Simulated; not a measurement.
```
Y Si Rh
1.0
     4.03100    0.00000    0.00000
     0.00000    4.03100    0.00000
     0.00000    0.00000    9.92000
Y Si Rh
2 4 4
Direct
  0.00000 0.00000 0.00000
  0.50000 0.50000 0.50000
  0.00000 0.00000 0.37500
  0.50000 0.50000 0.87500
  0.50000 0.50000 0.12500
  0.00000 0.00000 0.62500
  0.00000 0.50000 0.25000
  0.50000 0.00000 0.75000
  0.50000 0.00000 0.25000
  0.00000 0.50000 0.75000
```

Space group I4/mmm; not relaxed (largest force 0.7 eV/Å); the calculation finds a residual pressure of about 5 GPa at this fixed cell.

Computed with DFT PBE, scalar-relativistic, plane waves, PAW.

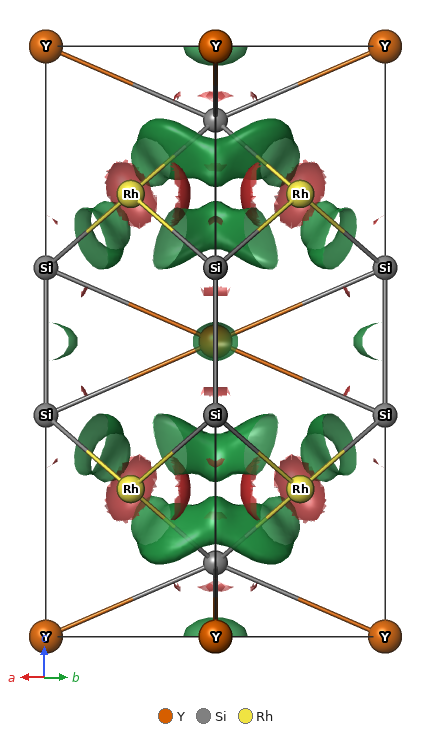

YSi2Rh2. Density of the crystal less the sum of free-atom densities: green surfaces at +0.05 and red ones at −0.05 e/Å³, in the conventional cell seen along [110] (the regions close to the nuclei are left out). Cores are masked to 1.0 Å (Y), 0.8 Å (Si) and 0.9 Å (Rh).

Core electrons are frozen (PAW), so the fields are smoothed inside the atomic spheres.

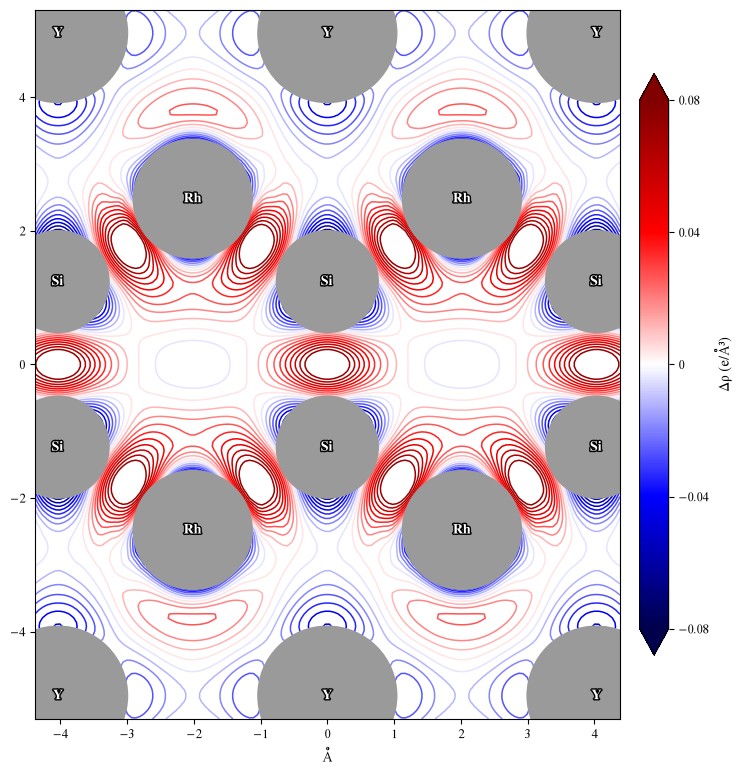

Also shown: a map on the (100) plane of the conventional cell, with grey discs over the atomic cores.

**What does the deformation density say about the bonding?**

Rh–Si (2.37 Å): Δρ is +0.09 e/Å³ at the midpoint, where it peaks: bond charge of a polar bond.
- Si–Si (2.48 Å): Δρ is +0.09 e/Å³ at the midpoint, where it peaks: a build-up of bond charge.
- Rh–Rh (2.85 Å): Δρ is +0.04 e/Å³ at the midpoint (this contact isn't in the plane drawn).
- Si–Y (3.11 Å): Δρ is −0.006 e/Å³ at the midpoint, so little or no bond charge builds up halfway (this contact isn't in the plane drawn).
- Over the whole cell, outside the masked cores, the largest gain, 0.09 e/Å³, lies 1.1 Å from a rhodium nucleus and 1.2 Å from a silicon one, and the largest loss lies at the edge of the masked core of Rh.
- In all about 0.23 e an atom is rearranged against the free atoms.
- Bader charges: Y +1.68, Si +0.24 and Rh −1.08 e. Among metals such charges hang on how the charge between the atoms is shared out.

**Metal or insulator at this level?**

It is a metal at this level of theory.

Run time: the run behind this (5 atoms in its input) needed 75 s on one thread of Arm Neoverse N1, with a peak memory of 0.41 GiB. Launch command: `dft run input.yaml --threads 1 --pin off --max-ram 3072MiB --backend cpu --events-out ev --progress --plain --runs-dir out`. The host was shared, and the program was a development build.
